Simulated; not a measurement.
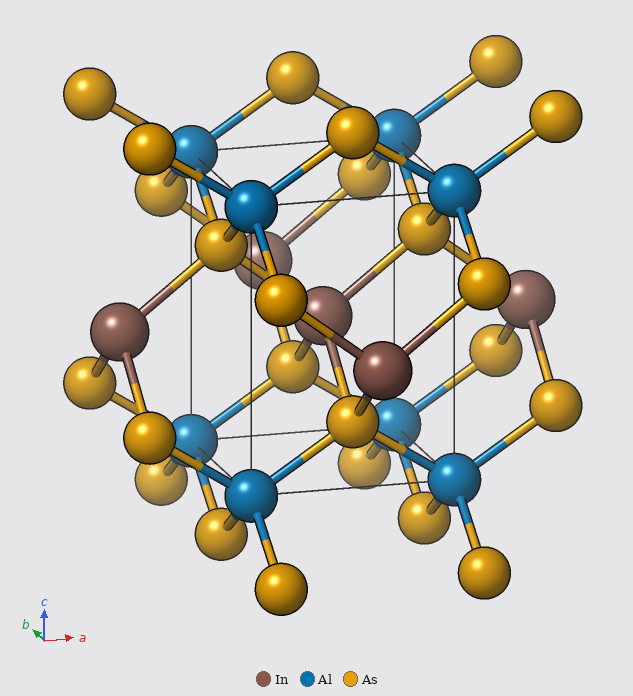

Ball-and-stick model, viewed slightly off an axis. One conventional unit cell is framed, with atoms on its boundary repeated. The bonded neighbours beyond the faces are included.

The bonds drawn are Al–As up to 3.12 Å, As–In up to 3.34 Å (cut-off distances).

The composition is AlInAs2.

Q: What is Al bonded to?

A: Four As in a tetrahedral arrangement.

Q: What is As bonded to?

A: Two In and two Al in a distorted tetrahedral arrangement.

Q: What kind of network do the bonds form?

A: The bonds build a three-dimensional framework.

Its origin is a structure listed in the Materials Project, with elements exchanged, so it need not be a known form of the compound. Earlier steps of the study may have refined or changed the cell and positions. It went into a calculation with the program.

Time and hardware: the run behind this (4 atoms in its input, 3 SCF iterations) needed 14 s of wall time on one thread of Intel Xeon 6975P-C (Granite Rapids), with a peak memory of 0.45 GiB. The host was shared, and the program was a development build.
